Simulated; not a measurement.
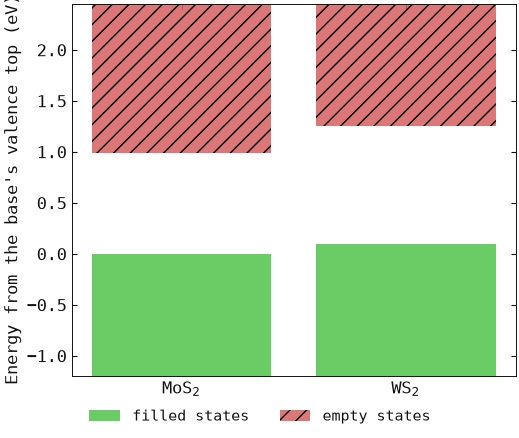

Band line-up at the interface of MoS₂(001) with a film of WS₂(001) strained to its plane (in-plane strains −0.1 and −0.1 %); bulk band edges are aligned through the mean electrostatic potential of the relaxed stack. DFT PBEsol, scalar-relativistic, plane waves, PAW.

What are the offsets and the type of line-up?

Answer. Going from MoS₂ to WS₂, the valence top moves by 0.10 eV and the conduction bottom by 0.26 eV. The line-up is type II (staggered): electrons collect in MoS₂ and holes in WS₂.

What are the two gaps?

Answer. The gap of MoS₂ is 0.99 eV and that of the strained WS₂ 1.15 eV.

Semilocal gaps are too small, which bears most on the conduction side.
